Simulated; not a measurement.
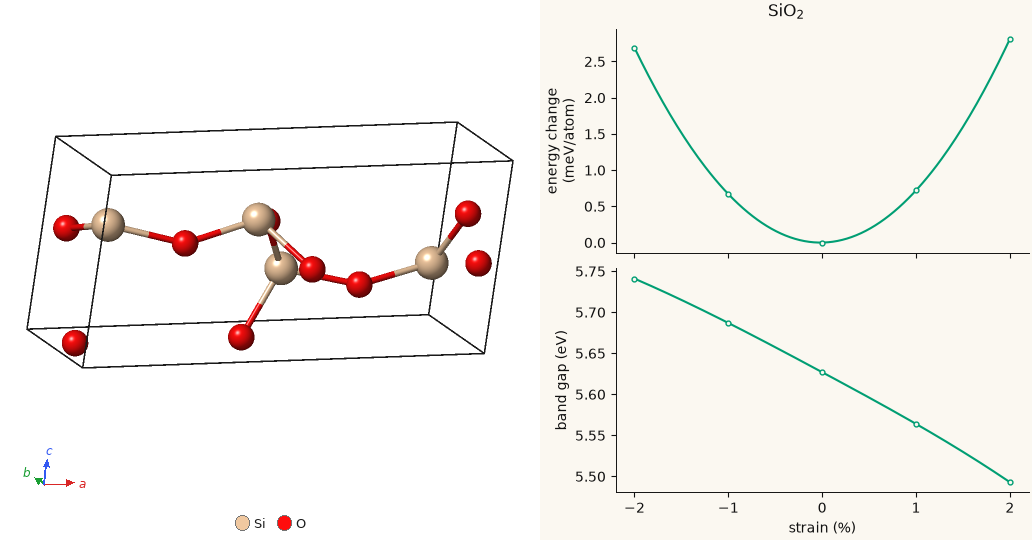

Caption: Energy change and band gap against strain for SiO₂, space group Ama2 (No. 40). The cell is drawn beside the plot.

The energy rises on both sides of the starting structure, which is therefore the lowest of these points. The energy change is 2.69 meV/atom at strain −2 % and 2.81 meV/atom at 2 %; the lowest computed point is at strain 0 % (0.00 meV/atom), and no other minimum shows. The band gap stays open and runs from 5.741 eV at strain −2 % to 5.493 eV at 2 %.

Computed with an electronic-structure code: energy, stress and cell of a relaxed crystal along a series of strains, atoms and what the cell freedom names relaxed within the symmetry; plane waves with PAW datasets, Γ-centred k mesh; energies extrapolated to zero smearing. Level: LDA, no spin polarisation.

- wave cutoff: 420 eV
- k mesh: 4×6×6
- occupations: Gaussian
- smearing width: 0.02 eV
- strain kind: biaxial in the ab plane
- cell freedom: length and tilt of c free

Cell as given: a = 8.253 Å, b = 5.034 Å, c = 5.034 Å, α = 121.00°, β = 90.00°, γ = 90.00°; 12 atoms.

One of the inputs:
```
crystal:
  lattice:
    - [8.2529856954, 0.0, 0.0]
    - [0.0, 4.3812870345, 2.4787939462]
    - [0.0, -4.3812870345, 2.4787939462]
  atoms:
    - { symbol: Si, position: [0.937356188, 0.6690029844, 0.339959951] }
    - { symbol: Si, position: [0.437356188, 0.339959951, 0.6690029844] }
    - { symbol: Si, position: [0.562643812, 0.6690029844, 0.339959951] }
    - { symbol: Si, position: [0.062643812, 0.339959951, 0.6690029844] }
    - { symbol: O, position: [0.0, 0.6037126045, 0.6037126045] }
    - { symbol: O, position: [0.5430866212, 0.0320745828, 0.4643074862] }
    - { symbol: O, position: [0.25, 0.2607978245, 0.5750919478] }
    - { symbol: O, position: [0.4569133788, 0.4643074862, 0.0320745828] }
    - { symbol: O, position: [0.75, 0.5750919478, 0.2607978245] }
    - { symbol: O, position: [0.0430866212, 0.4643074862, 0.0320745828] }
    - { symbol: O, position: [0.5, 0.6037126045, 0.6037126045] }
    - { symbol: O, position: [0.9569133788, 0.0320745828, 0.4643074862] }
basis:
  ecutwfc: 420
kpoints:
  mp_grid: { grid: [4, 6, 6] }
hamiltonian:
  xc: lda
scf:
  occupations: { method: gaussian, width: 0.02 }
output:
  forces: true
  stress: true
  eigenvalues: true
```

Run as:
```bash
dft run input.yaml --threads 2 --pin off --max-ram 5120MiB --backend cpu --events-out ev --progress --plain --runs-dir out
```

Wall time of the runs with 12 atoms in the input: LDA single point, 5.7 s; LDA cell relaxation (4 runs), 88 s to 2.3 min each. They ran on 2 threads of Intel Xeon 6975P-C (Granite Rapids). This isn't a like-for-like benchmark. The hosts were shared with other jobs. The program was a development build.
